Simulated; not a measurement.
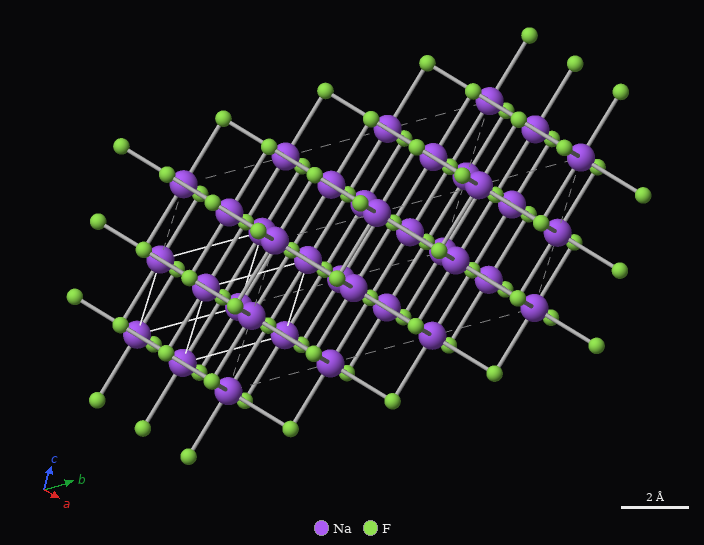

A ball-and-stick rendering, viewed slightly off an axis. Shown are 2×3×2 repeats of the simulation cell, one of them outlined in solid lines. Some atoms of the next cells are drawn as well.

The run was set up as follows:
```yaml
crystal:
  lattice:
    - [0.0, 2.3233, 2.276834]
    - [2.3233, 0.0, 2.276834]
    - [2.3233, 2.3233, 0.0]
  atoms:
    - { symbol: Na, position: [0.0, 0.0, 0.0] }
    - { symbol: F, position: [0.5, 0.5, 0.5] }
basis:
  ecutwfc: 420
kpoints:
  mp_grid: { grid: [8, 8, 8] }
hamiltonian:
  xc: pbesol
scf:
  occupations: { method: gaussian, width: 0.05 }
output:
  forces: true
  stress: true
  eigenvalues: true
  write_density: true
  write_potential: true
  elf: true
  volumetric_format: npy
```
Run as:
```sh
dft run input.yaml --threads 1 --pin off --max-ram 2560MiB --backend cpu --events-out ev --progress --plain --runs-dir out
```

All computed values are from DFT PBEsol, scalar-relativistic, plane waves, PAW. Settings: plane waves to 420 eV, k-point mesh 8×8×8, Gaussian smearing of 0.05 eV, no spin polarisation.

Question: How large a gap does the method give, if there is one?

Answer: An insulator at this level, with a gap of 6.24 eV on the k-mesh (the true edges may lie between mesh points, so the gap can be somewhat smaller).

Question: Would the cell expand or shrink if it could?

Answer: The computed pressure is 0.5 GPa (compressed: it would expand). The stress isn't hydrostatic: its largest component is 1.7 GPa in size.

Origin of the cell: a measured structure from the Crystallography Open Database. The cell was then strained or its atoms displaced on purpose. It was run through an electronic-structure code as a DFT input.

Cost: the PBEsol single point behind this (2 atoms in its input) took 1.7 s (wall time) on one thread of Arm Neoverse V1, with a peak memory of 0.27 GiB. The host was shared, and the program was a development build.
